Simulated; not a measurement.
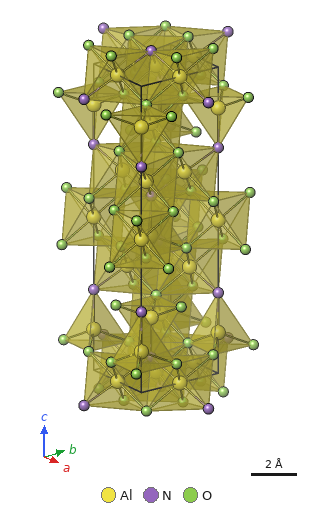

Starting structure of solid Al$_{3}$NO$_{3}$ (built on the database structure type). The picture is a polyhedral view of the conventional cell (3 times the calculation's cell), seen slightly off an axis. Lengths and directions refer to the drawn axes.

The calculation used DFT, r2SCAN, plane waves, PAW.

Input file:
```yaml
crystal:
  lattice:
    - [2.8351782314, 1.6368909151, 4.6981808336]
    - [-2.8351782314, 1.6368909151, 4.6981808336]
    - [0.0, -3.2737818303, 4.6981808336]
  atoms:
    - { symbol: Al, position: [0.866844636, 0.866844636, 0.866844636] }
    - { symbol: Al, position: [0.133155364, 0.133155364, 0.133155364] }
    - { symbol: Al, position: [0.5, 0.5, 0.5] }
    - { symbol: Al, position: [0.5, 0.0, 0.5] }
    - { symbol: Al, position: [0.5, 0.5, 0.0] }
    - { symbol: Al, position: [0.0, 0.5, 0.5] }
    - { symbol: "N", position: [0.2629972664, 0.2629972664, 0.2629972664] }
    - { symbol: "N", position: [0.7370027336, 0.7370027336, 0.7370027336] }
    - { symbol: O, position: [0.2594604124, 0.7340292865, 0.2594604124] }
    - { symbol: O, position: [0.2594604124, 0.2594604124, 0.7340292865] }
    - { symbol: O, position: [0.7340292865, 0.2594604124, 0.2594604124] }
    - { symbol: O, position: [0.7405395876, 0.2659707135, 0.7405395876] }
    - { symbol: O, position: [0.7405395876, 0.7405395876, 0.2659707135] }
    - { symbol: O, position: [0.2659707135, 0.7405395876, 0.7405395876] }
kpoints:
  mp_grid: { grid: [6, 6, 6] }
hamiltonian:
  xc: r2scan
scf:
  occupations: { method: fermi_dirac, width: 0.02 }
relax:
  f_tol: 0.005
  cell: {}
output:
  write_density: true
  write_potential: true
  elf: true
  volumetric_format: npy
```

### Predict the outcome.

The energy falls by 77.8 meV per cell of the calculation in 4 accepted moves (6 points after the start). Largest force component: 0.082 eV/Å at the start, 0.0029 eV/Å at the end. The pressure goes from −6.43 to 0.02 GPa. The line search rejected the trial step at point 4 of the run, counted from 0. At 1 point the geometry stayed and the basis and grid were re-selected for the new cell (energy shift of 1.6 meV per cell of the calculation at most each time). The largest moves relative to the cell, 0.010 Å, are those of Al1 and Al2. Al2 goes along −c. By element the largest moves are Al 0.010 Å, N 0.008 Å, O 0.005 Å. Cell: a = b 5.670 → 5.617 Å (−0.9 %), c 14.095 → 13.953 Å (−1.0 %). Volume −2.9 %. Among the contacts that change: Al4–O10 1.991 → 1.968 Å, Al3–O10 1.939 → 1.921 Å, Al1–O12 1.853 → 1.835 Å, Al1–N8 1.830 → 1.813 Å. The space group stays R-3m (No. 166).

After the run, drawn alike:

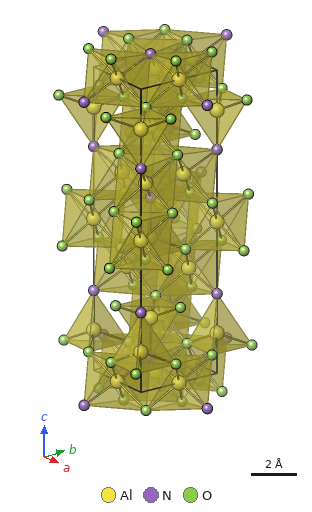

The r2SCAN relaxation behind this (14 atoms in its input) needed 15 s of wall time on one NVIDIA H100 GPU, with 2 threads of AMD EPYC 7R13 (Zen 3). The host was shared, so the time is rough. The program was a development build.
